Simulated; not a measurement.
# Run report: LiSn4S8, nudged elastic band (part 2 of 2)

The same run, continued: LiSn4S8 (defect cell, 13 atoms in the cell); DFT PBE, scalar-relativistic, plane waves, PAW, no spin polarisation; cutoff 420 eV, 2×2×2 k-mesh, Gaussian smearing of 0.02 eV. The structure derives from a Materials Project entry. It belongs to a series of runs on one base structure; here: climbing-image band for the jump of Li by 3.53 A.

Geometry of the input (Å; fractional positions):
```
0.0000  0.0000  -6.8277
7.4062  0.0000  0.0000
-3.7031  -6.4140  0.0000
Sn 0.0002  0.0003  0.4998
Sn 0.0000  0.4994  0.4996
Sn -0.0000  0.0000  0.0002
Sn -0.0003  0.5000  0.0004
S  0.7782  0.8386  0.1621
S  0.7782  0.3230  0.1616
S  0.7779  0.8384  0.6762
S  0.7840  0.3322  0.6659
S  0.2220  0.1612  0.3236
S  0.2159  0.6680  0.3347
S  0.2218  0.1607  0.8375
S  0.2218  0.6770  0.8381
Li 0.4995  -0.0102  -0.0137
```

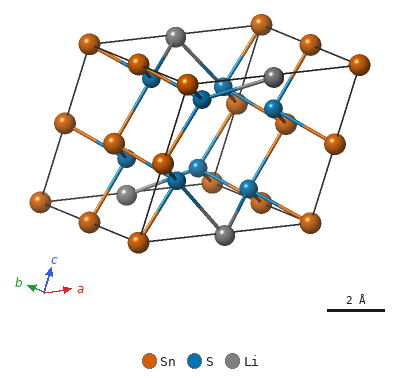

The input geometry (ball-and-stick view of the cell of the calculation, seen slightly off an axis).

```
SCF converged after 5 iterations
Free energy (F): -31523.929511 eV
Harris-Foulkes:  -31523.929511 eV  (|F-HF|=1.03e-8)
Internal energy: -31523.929511 eV  (E = F + TS)
E sigma→0 (E₀):  -31523.929511 eV
Fermi energy:    6.173283 eV
--- Per-component energies (eV) ---
  E_band       = -718.922357
  E_kinetic    = 1624.243365
  E_local      = -8175.519199  (includes V_loc(G=0)·N_el)
  E_nonlocal   = 72.615373
  E_hartree    = 4177.051118
  E_xc         = -2311.869994
  E_vxc        = -1091.135828  (∫ρ·V_xc dr)
  E_paw        = -21388.205640  (= ΣΔE_a)
  E_vpaw       = -1503.227762  (= ΣTr[D̂ρ^β])
  E_aug_tail   = 0.000026  (compensation charges beyond the density's cutoff)
  E_ewald      = -5522.244560
  E_smearing   = -0.000000  (= −TS)
  E_closure    = 0.000000  (closes the sum)
  Σ components = -31523.929511   (vs F -31523.929511, Δ=0.00e0)
--- Forces (eV/Å), atoms counted from 1 ---
  atom   1  Sn    -0.00748434     0.00054252     0.00034252
  atom   2  Sn    -0.00380386     0.00545982     0.00028003
  atom   3  Sn     0.00295162    -0.00574699     0.00033857
  atom   4  Sn     0.00381204     0.00715535     0.00091643
  atom   5  S     -0.00107871    -0.00147317     0.00059445
  atom   6  S     -0.00282497    -0.00029258    -0.00014595
  atom   7  S      0.00109563    -0.00213185    -0.00070969
  atom   8  S     -0.00076487    -0.00292421     0.00005380
  atom   9  S      0.00193995     0.00229796    -0.00016320
  atom  10  S      0.00260696    -0.00130709    -0.00087695
  atom  11  S      0.00113749     0.00010525    -0.00142718
  atom  12  S      0.00098037    -0.00232896     0.00016372
  atom  13  Li     0.00143301     0.00065901     0.00062039
  max |Σ_I F_I| component: 1.51e-5 eV/Å
--- Band table (eV; the first three rows and the last of 8) ---
  k-point 0: bands = ["-40.3256", "-16.1809", "-16.1556", "-16.1185", "-16.1122", "-16.0905", "-16.0683", "-16.0573", "-16.0562", "-16.0464", "-16.0428", "-15.8839", "-15.8625", "-15.8468", "-15.8180", "-15.8135", "-15.8034", "-15.8001", "-15.7965", "-15.7913", "-15.7639", "-8.6451", "-7.0363", "-7.0158", "-6.8646", "-6.7819", "-6.4165", "-6.3843", "-6.3279", "-2.0138", "-1.9696", "-1.8296", "-0.5206", "0.3778", "0.4187", "0.5604", "2.2876", "2.3279", "2.4295", "2.4358", "2.4913", "2.5430", "3.7087", "3.8704", "3.9502", "4.0382", "4.1353", "4.2189", "4.3089", "4.3406", "4.3762", "4.4765", "4.5537", "5.8254", "6.0943", "6.3670", "6.5276", "8.3594", "9.1032", "9.1443", "9.1809", "10.0091", "10.0482", "10.3503", "10.7594", "10.8442", "10.8631"]
  k-point 1: bands = ["-40.3256", "-16.1489", "-16.1413", "-16.1315", "-16.1266", "-16.0752", "-16.0689", "-16.0583", "-16.0554", "-16.0531", "-16.0519", "-15.8652", "-15.8647", "-15.8422", "-15.8414", "-15.8112", "-15.8108", "-15.7957", "-15.7952", "-15.7870", "-15.7866", "-8.0477", "-8.0015", "-7.0319", "-6.9629", "-6.6306", "-6.5667", "-6.2539", "-6.2352", "-1.8114", "-1.7530", "-0.8168", "-0.7284", "0.9211", "0.9600", "1.3723", "1.3962", "1.6053", "1.6576", "2.3784", "2.4799", "2.7501", "2.8902", "3.0789", "3.1235", "3.3484", "3.4045", "3.8432", "4.1710", "4.1814", "4.2007", "4.5307", "4.5509", "6.9054", "6.9473", "7.1787", "7.1942", "9.1055", "9.2064", "10.4480", "10.4848", "10.5645", "10.7235", "10.7813", "10.8679", "10.8760", "11.0320"]
  k-point 2: bands = ["-40.3256", "-16.1489", "-16.1413", "-16.1315", "-16.1266", "-16.0752", "-16.0689", "-16.0583", "-16.0554", "-16.0531", "-16.0519", "-15.8653", "-15.8647", "-15.8422", "-15.8414", "-15.8112", "-15.8108", "-15.7957", "-15.7952", "-15.7870", "-15.7866", "-8.0477", "-8.0015", "-7.0319", "-6.9629", "-6.6306", "-6.5667", "-6.2539", "-6.2352", "-1.8114", "-1.7530", "-0.8168", "-0.7284", "0.9211", "0.9600", "1.3723", "1.3962", "1.6054", "1.6576", "2.3784", "2.4800", "2.7501", "2.8903", "3.0789", "3.1234", "3.3484", "3.4045", "3.8432", "4.1710", "4.1813", "4.2007", "4.5307", "4.5509", "6.9054", "6.9473", "7.1787", "7.1942", "9.1055", "9.2064", "10.4480", "10.4848", "10.5645", "10.7236", "10.7813", "10.8679", "10.8760", "11.0320"]
  k-point 7: bands = ["-40.3256", "-16.1746", "-16.1509", "-16.1115", "-16.1105", "-16.0892", "-16.0647", "-16.0535", "-16.0514", "-16.0434", "-16.0428", "-15.8894", "-15.8727", "-15.8530", "-15.8217", "-15.8165", "-15.8047", "-15.8021", "-15.7987", "-15.7959", "-15.7642", "-8.1423", "-7.8173", "-7.0869", "-6.8969", "-6.7382", "-6.5059", "-6.3491", "-6.2603", "-1.8773", "-1.6078", "-0.7472", "-0.6793", "0.7628", "0.9556", "1.3292", "1.5815", "1.6026", "1.6216", "2.2591", "2.3643", "2.9364", "2.9823", "3.0428", "3.3533", "3.4190", "3.5238", "3.6961", "3.8562", "4.1623", "4.2427", "4.3749", "4.6275", "6.9761", "7.0229", "7.1508", "7.3324", "9.4957", "9.6306", "9.6397", "9.7707", "10.4517", "10.5354", "10.6287", "10.6442", "10.9303", "10.9583"]
this run last wrote the band of iteration 8 to [file]
--- NEB band (7 images, 8 band iterations, 299 SCF iterations) ---
  forward barrier  = 0.132528 eV
  backward barrier = 0.132528 eV
  lagrangian_above_aufbau_ev (what the smearing adds, to first order; not taken off the barriers): saddle image -0.000000 eV, end points -0.000006 and -0.000006 eV
  climbing image's point = of an order that was not read
  energies are F+E_penalty+E_count in eV, relative to image 0
  image     s (Å)  Δ vs image 0  max|band force component| (eV/Å)
      0    0.0000      0.000000                                 —
      1    0.5798     -0.003051                          1.454e-2
      2    1.1596      0.066621                          2.006e-2
  *   3    1.7393      0.132528                          7.481e-3
      4    2.3183      0.066759                          1.763e-2
      5    2.8973     -0.002849                          2.396e-2
      6    3.4762      0.000000                                 —
  climbing-image geometry (image 3):
  cell:  # Å, volume = 324.3398 Å³
    - [0.0, 0.0, -6.8276762004]
    - [7.406249828, 0.0, 0.0]
    - [-3.703124914, -6.4140004978, 0.0]
  atoms:
    - { symbol: Sn, position: [0.011181311123840777, 0.004750745990878741, 0.49548848547292285] }
    - { symbol: Sn, position: [7.609999596923144e-6, 0.49572321346750325, 0.4957453494585929] }
    - { symbol: Sn, position: [1.1927323832728438e-5, 0.004213862065129501, 0.0042416398393464085] }
    - { symbol: Sn, position: [-0.01115587747515495, 0.4954656027831795, 0.004773274504729934] }
    - { symbol: S, position: [0.7808798618262716, 0.8375906229751986, 0.16145828840714851] }
    - { symbol: S, position: [0.7751461949821166, 0.32762634449947925, 0.1724473913062168] }
    - { symbol: S, position: [0.7918172456824522, 0.8338346579463566, 0.6659794992685821] }
    - { symbol: S, position: [0.7809026883617055, 0.33855327710396876, 0.6624012768802608] }
    - { symbol: S, position: [0.22487685775364966, 0.17242397290119651, 0.32764614961848215] }
    - { symbol: S, position: [0.21912539271382875, 0.6623761126257203, 0.3385848261373234] }
    - { symbol: S, position: [0.21914780441057286, 0.16142622438471366, 0.8376144371907934] }
    - { symbol: S, position: [0.20820550471769972, 0.6659527450474805, 0.8338487788190752] }
    - { symbol: Li, position: [0.4998534785795881, -0.24993738179080507, -0.25022939690347484] }
```

**The last band as extended XYZ (Å, eV, eV/Å)**
```
13
Lattice="0.0000 0.0000 -6.8277 7.4062 0.0000 0.0000 -3.7031 -6.4140 0.0000" Properties=species:S:1:pos:R:3:forces:R:3 image=0 energy=-31524.06204
Sn   -1.8489   -3.2060   -0.0012   -0.0030   0.0058  -0.0033
Sn    1.8483   -3.2045   -0.0003    0.0028   0.0072  -0.0017
Sn   -0.0004   -0.0010    0.0003    0.0013  -0.0039   0.0086
Sn    3.7015   -0.0025    0.0019   -0.0016  -0.0091   0.0017
S     5.6104   -1.0399   -5.3130    0.0005   0.0060   0.0066
S     1.7938   -1.0363   -5.3133    0.0006   0.0032   0.0066
S     3.7051   -4.3374   -5.3114   -0.0020  -0.0094  -0.0017
S    -0.0053   -4.2713   -5.3531    0.0037  -0.0141  -0.0044
S    -0.0044   -2.0754   -1.5160    0.0011  -0.0006   0.0023
S     3.7081   -2.1467   -1.4743   -0.0025   0.0110   0.0053
S    -1.9112   -5.3714   -1.5143    0.0031  -0.0009  -0.0087
S     1.9100   -5.3759   -1.5142   -0.0039   0.0012  -0.0085
Li   -0.0250    0.0876   -3.4103   -0.0001   0.0035  -0.0028
13
Lattice="0.0000 0.0000 -6.8277 7.4062 0.0000 0.0000 -3.7031 -6.4140 0.0000" Properties=species:S:1:pos:R:3:forces:R:3 image=1 energy=-31524.06509
Sn   -1.8285   -3.2039   -0.0209   -0.0036   0.0076   0.0045
Sn    1.8351   -3.1889   -0.0030   -0.0067   0.0030  -0.0050
Sn    0.0007   -0.0117    0.0004   -0.0084  -0.0009   0.0128
Sn    3.6851   -0.0257    0.0173    0.0102  -0.0040   0.0104
S     5.6043   -1.0261   -5.3055    0.0030   0.0037  -0.0128
S     1.7997   -1.0837   -5.3126   -0.0034   0.0061  -0.0020
S     3.6673   -4.3019   -5.3322    0.0034  -0.0018   0.0010
S     0.0543   -4.2599   -5.3675   -0.0160  -0.0044   0.0037
S     0.0323   -2.1032   -1.5197   -0.0014   0.0063   0.0035
S     3.6524   -2.1817   -1.4666    0.0074   0.0090  -0.0074
S    -1.9234   -5.3708   -1.5257   -0.0164   0.0014  -0.0034
S     1.8865   -5.3300   -1.4996    0.0024   0.0053  -0.0077
Li   -0.2812    0.6116   -3.3853    0.0295  -0.0313   0.0024
13
Lattice="0.0000 0.0000 -6.8277 7.4062 0.0000 0.0000 -3.7031 -6.4140 0.0000" Properties=species:S:1:pos:R:3:forces:R:3 image=2 energy=-31523.99542
Sn   -1.8052   -3.1970   -0.0634   -0.0181   0.0149   0.0126
Sn    1.8316   -3.1836   -0.0029   -0.0183   0.0158  -0.0034
Sn    0.0055   -0.0221   -0.0012   -0.0122   0.0021   0.0101
Sn    3.6649   -0.0418    0.0591    0.0126   0.0132   0.0047
S     5.6046   -1.0335   -5.3153   -0.0102   0.0050  -0.0080
S     1.7929   -1.1050   -5.3014   -0.0141   0.0204  -0.0054
S     3.6861   -4.2688   -5.3821   -0.0101  -0.0031  -0.0017
S     0.0485   -4.2557   -5.3557   -0.0201  -0.0025  -0.0068
S     0.0527   -2.1089   -1.5317   -0.0083   0.0217   0.0001
S     3.6507   -2.1758   -1.4790    0.0010   0.0106  -0.0034
S    -1.9207   -5.3746   -1.5193   -0.0221   0.0105  -0.0145
S     1.8452   -5.3305   -1.4521   -0.0009   0.0106  -0.0048
Li   -0.5694    1.1261   -3.3776    0.1207  -0.1191   0.0206
13
Lattice="0.0000 0.0000 -6.8277 7.4062 0.0000 0.0000 -3.7031 -6.4140 0.0000" Properties=species:S:1:pos:R:3:forces:R:3 image=3 energy=-31523.92951
Sn   -1.7997   -3.1781   -0.0763   -0.0075   0.0005   0.0003
Sn    1.8356   -3.1797   -0.0001   -0.0038   0.0055   0.0003
Sn    0.0155   -0.0272   -0.0001    0.0030  -0.0057   0.0003
Sn    3.6519   -0.0306    0.0762    0.0038   0.0072   0.0009
S     5.6055   -1.0356   -5.3316   -0.0011  -0.0015   0.0006
S     1.7879   -1.1061   -5.2924   -0.0028  -0.0003  -0.0001
S     3.7094   -4.2716   -5.4063    0.0011  -0.0021  -0.0007
S     0.0545   -4.2486   -5.3318   -0.0008  -0.0029   0.0001
S     0.0637   -2.1015   -1.5354    0.0019   0.0023  -0.0002
S     3.6519   -2.1717   -1.4961    0.0026  -0.0013  -0.0009
S    -1.9062   -5.3725   -1.4963    0.0011   0.0001  -0.0014
S     1.8444   -5.3483   -1.4216    0.0010  -0.0023   0.0002
Li   -0.9245    1.6050   -3.4128    0.0014   0.0007   0.0006
13
Lattice="0.0000 0.0000 -6.8277 7.4062 0.0000 0.0000 -3.7031 -6.4140 0.0000" Properties=species:S:1:pos:R:3:forces:R:3 image=4 energy=-31523.99528
Sn   -1.8142   -3.1658   -0.0567   -0.0135  -0.0132  -0.0101
Sn    1.8449   -3.1839    0.0011    0.0184  -0.0119  -0.0096
Sn    0.0207   -0.0253    0.0027    0.0122  -0.0074   0.0030
Sn    3.6570   -0.0096    0.0608    0.0188  -0.0143  -0.0070
S     5.6053   -1.0314   -5.3481    0.0040  -0.0084  -0.0021
S     1.7999   -1.0991   -5.2960    0.0065  -0.0162  -0.0019
S     3.7074   -4.2909   -5.3766    0.0042  -0.0112   0.0076
S     0.0691   -4.2461   -5.3084    0.0210  -0.0136   0.0098
S     0.0585   -2.1039   -1.5266    0.0102  -0.0157   0.0068
S     3.6523   -2.1740   -1.5128    0.0125  -0.0070   0.0115
S    -1.8999   -5.3644   -1.4731    0.0154  -0.0010   0.0118
S     1.8695   -5.3510   -1.4451    0.0084  -0.0011  -0.0004
Li   -1.2782    2.0835   -3.4476   -0.1182   0.1210  -0.0194
13
Lattice="0.0000 0.0000 -6.8277 7.4062 0.0000 0.0000 -3.7031 -6.4140 0.0000" Properties=species:S:1:pos:R:3:forces:R:3 image=5 energy=-31524.06489
Sn   -1.8338   -3.1813   -0.0195   -0.0117  -0.0011  -0.0072
Sn    1.8500   -3.1958   -0.0006    0.0096  -0.0058  -0.0084
Sn    0.0156   -0.0186    0.0026    0.0032   0.0015   0.0043
Sn    3.6784   -0.0029    0.0221    0.0092  -0.0050  -0.0020
S     5.6041   -1.0270   -5.3615   -0.0037  -0.0053   0.0013
S     1.8176   -1.1035   -5.3069    0.0035  -0.0104  -0.0131
S     3.6697   -4.2920   -5.3273   -0.0094  -0.0011  -0.0082
S     0.0715   -4.2494   -5.3006    0.0124  -0.0035  -0.0115
S     0.0511   -2.1223   -1.5171    0.0061  -0.0105   0.0116
S     3.6510   -2.1811   -1.5244    0.0016  -0.0067   0.0232
S    -1.9054   -5.3625   -1.4611    0.0076   0.0051   0.0014
S     1.8863   -5.3218   -1.4969   -0.0007   0.0102   0.0115
Li   -1.5609    2.6012   -3.4368   -0.0277   0.0325  -0.0030
13
Lattice="0.0000 0.0000 -6.8277 7.4062 0.0000 0.0000 -3.7031 -6.4140 0.0000" Properties=species:S:1:pos:R:3:forces:R:3 image=6 energy=-31524.06204
Sn   -1.8499   -3.2045   -0.0019    0.0016   0.0091  -0.0017
Sn    1.8520   -3.2060   -0.0003   -0.0013   0.0039  -0.0086
Sn    0.0033   -0.0025    0.0003   -0.0028  -0.0072   0.0017
Sn    3.7005   -0.0010    0.0012    0.0030  -0.0058   0.0033
S     5.5497   -1.0603   -5.3534    0.0025  -0.0110  -0.0053
S     1.8560   -1.1316   -5.3117   -0.0011   0.0006  -0.0023
S     3.6447   -4.2451   -5.3135    0.0039  -0.0012   0.0085
S     0.0596   -4.2496   -5.3134   -0.0031   0.0009   0.0087
S     0.0578   -2.1707   -1.5144   -0.0006  -0.0032  -0.0066
S     3.6475   -2.1671   -1.5147   -0.0005  -0.0060  -0.0066
S    -1.8462   -5.3497   -1.4746   -0.0037   0.0141   0.0044
S     1.8496   -5.2836   -1.5163    0.0020   0.0094   0.0017
Li   -1.8266    3.1194   -3.4173    0.0001  -0.0035   0.0028
```

**Results in brief**

| quantity | value |
| --- | --- |
| outcome | converged |
| highest image above the start | 0.133 eV |
| highest image above the end | 0.133 eV |
| electrons treated | 107 |
| hardware | 4 threads of Arm Neoverse V1, 24 GiB of memory available, shared host |
| wall time | 2.5 min (CPU time 6.5 min) |
| peak memory | 1.6 GiB |

The cell holds an odd number of electrons but the run has no spin polarisation. The k-point mesh may be coarse for a cell of this size, so the results may not be converged. The order of the saddle point was not checked.
